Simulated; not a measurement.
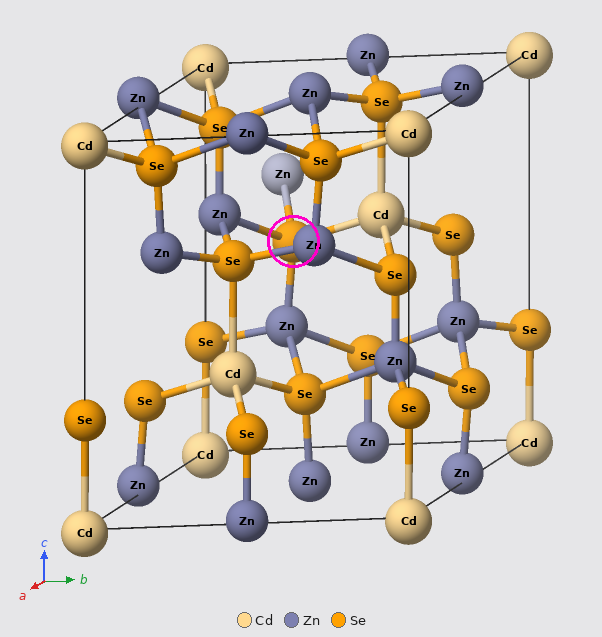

The crystal in a ball-and-stick representation, seen slightly off an axis. The frame is the drawn cell (a repeat of the simulation cell); atoms at its boundary are shown with their periodic copies. The neighbours of the ringed atom that lie outside the box are added in fainter colours.

The composition is Zn₃CdSe₄.

How is Cd coordinated?

Each Cd has four Se in a distorted tetrahedral arrangement.

Describe the connectivity.

The bonds build a three-dimensional framework.

The structure was taken from a structure listed in the Materials Project. The cell was then strained or its atoms displaced on purpose. An electronic-structure calculation with the program was run on it.

At this level of theory the cell isn't at rest (force components up to 2.2 eV/Å), so its distances can differ from those at equilibrium, the more so the softer the solid.

The PBE single point behind this (8 atoms in its input) needed 17 s of wall time on 2 threads of AMD EPYC 9R45 (Zen 5), with a peak memory of 0.96 GiB. The host was shared with other jobs. The program was a development build.
